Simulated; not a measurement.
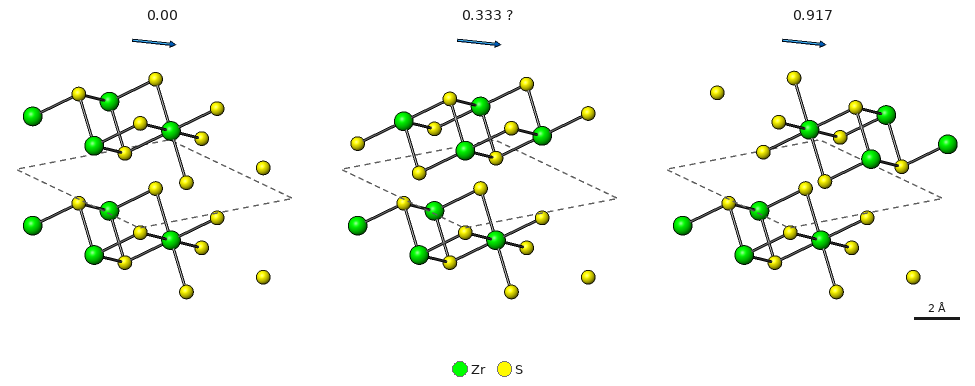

A scan of crystalline ZrS2 (P-3m1): the crystal above a cut along the (0 0 1) plane of the conventional cell (between a plane of S below and one of S above, 2.93 Å apart) is slid rigidly by fractions of an in-plane lattice vector 6.29 Å long (a generalised stacking fault). One cut stands in each cell, which starts 11.7 Å high; nothing is relaxed, and the dashed outline marks the cut, the arrow on top the direction of slip. A ball-and-stick model of the layers on both sides of the cut, seen obliquely from above.

These are results of DFT PBEsol, scalar-relativistic, plane waves, PAW, not measurements. Set-up: plane-wave cutoff 420 eV; k-point mesh 8 × 8 × 3; occupations gaussian; smearing width 0.05 eV; no spin polarisation. Energies (free energies at the smearing named) are counted from the cell as listed in its source, which wasn't relaxed.

```tsv
slip (fraction of the lattice vector)	γ (mJ/m²)
0.0000	0.0
0.0833	13.2
0.1667	34.6
0.2500	42.6
0.3333	?
0.4167	51.0
0.5000	88.5
0.5833	136.8
0.6667	160.1
0.7500	134.2
0.8333	73.4
0.9167	19.1
```

Q: One row is withheld. What is its energy?

A: A straight line between the two neighbours gives 46.8 mJ/m². A cubic through the four nearest rows (0.1667, 0.2500, 0.4167, 0.5000) gives, with Lagrange weights, (−0.1669)(34.6) + (0.6672)(42.6) + (0.6664)(51.0) + (−0.1667)(88.5) = 41.9 mJ/m². The calculation gives 40.3 mJ/m², so the cubic is 1.6 mJ/m² too high and the straight line 6.5 mJ/m² too high, as the curve bends upwards here.

The whole profile:

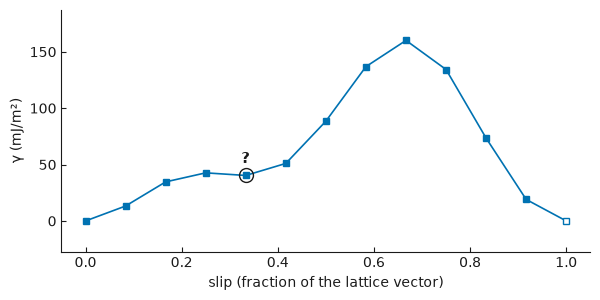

Limits of the set-up: without a dispersion correction the spacing of layers or molecules that only dispersion holds together is unreliable.

Run times: 12 of the runs behind this (PBEsol single point; inputs of 6 atoms) took 4.4 to 9.6 s of wall time each (median 7.8 s), on 2 threads of Arm Neoverse V1. Launch command: `dft run input.yaml --threads 2 --pin off --max-ram 5120MiB --backend cpu --events-out ev --progress --plain --runs-dir out`. The hosts were shared with other jobs. The program was a development build.
